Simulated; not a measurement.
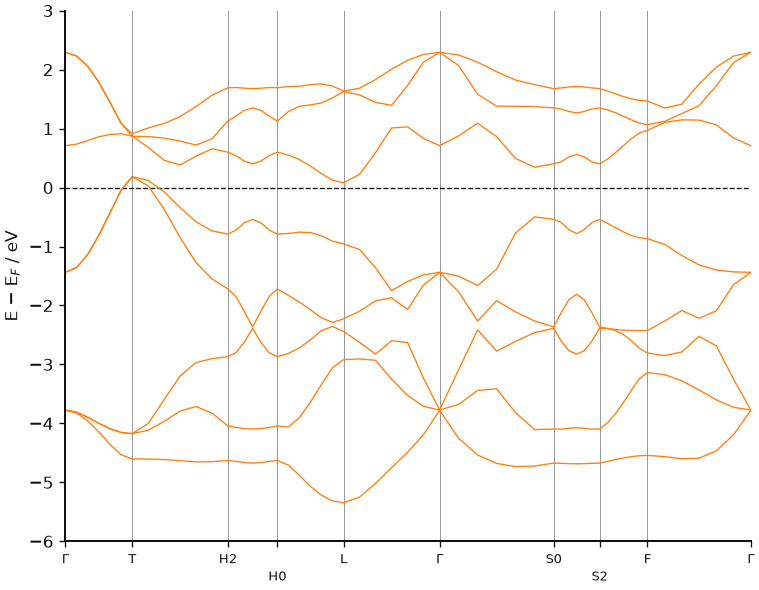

What does this figure show?

Band structure of CaCN2, space group R-3m (No. 166), 4 atoms in the cell. Level of theory: DFT with PBE, PAW plane waves, no spin polarisation, 10×10×10 k mesh, 420 eV cutoff, Fermi-Dirac smearing of 0.1 eV. Energies are counted from the Fermi level. The path runs straight from each named point to the next. The path has few k points, so lines between them are rough.

A metal: bands cross the Fermi level along this path. At H2 the nearest levels lie 0.79 eV below and 0.60 eV above the Fermi level.

The atoms aren't at rest in this cell (largest force 9.1 eV/Å), so the relaxed material can differ.

Cost: the run behind this (4 atoms in its input) took 20 s of wall time on one thread (processor not recorded). The program was a development build.
